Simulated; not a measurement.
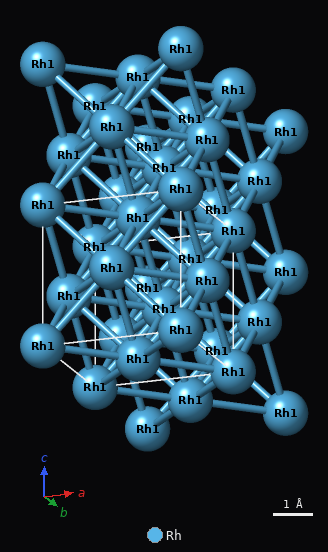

The starting point is a crystal of Rh (set up in Fm-3m). The picture is a ball-and-stick view of the conventional cell (4 times the calculation's cell), repeated 1 × 2 × 2 with one cell outlined, seen from a free direction. Lengths and directions refer to the drawn axes.

All numbers below come from DFT PBE, scalar-relativistic, plane waves, PAW. Set-up: plane-wave cutoff 420 eV; k-point mesh 18 × 18 × 18; occupations gaussian; smearing width 0.1 eV; no spin polarisation.

Change: Every rhodium atom is replaced by ruthenium, which gives Ru. Cell and atoms are relaxed again (to zero pressure within 0.1 GPa, forces under 0.01 eV/Å).

The input:
```yaml
crystal:
  lattice:
    - [0.0, 1.9034428875, 1.9034428875]
    - [1.9034428875, 0.0, 1.9034428875]
    - [1.9034428875, 1.9034428875, 0.0]
  atoms:
    - { symbol: Ru, position: [0.0, 0.0, 0.0] }
basis:
  ecutwfc: 420
kpoints:
  mp_grid: { grid: [18, 18, 18] }
hamiltonian:
  xc: pbe
scf:
  occupations: { method: gaussian, width: 0.1 }
output:
  forces: true
  stress: true
  eigenvalues: true
relax:
  adjacent_minimum: "off"
  f_tol: 0.01
  max_steps: 60
  cell: { stress_tol: 0.1 }
```

Command:
```bash
dft run input.yaml --threads 1 --pin off --max-ram 2560MiB --backend cpu --events-out ev --progress --plain --runs-dir out
```

> What does the calculation give for the changed structure?

The volume per atom goes from 14.04 to 13.83 Å³. The drawn cell changes as follows: a = b = c 3.830 → 3.810 Å (−0.5 %); the volume changes by −1.5 %. The space group stays Fm-3m (No. 225). It is metallic before and after.

Drawn alike, the variant:

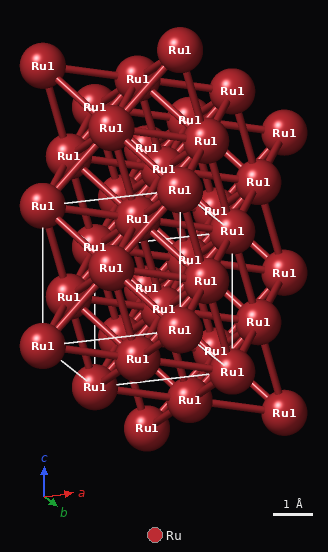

Of two of the runs behind this (PBE cell relaxation), the shorter took 4.1 s of wall time and the longer 5.6 s, on one thread of Intel Xeon 6975P-C (Granite Rapids). The hosts were shared, so the times are rough. The program was a development build.
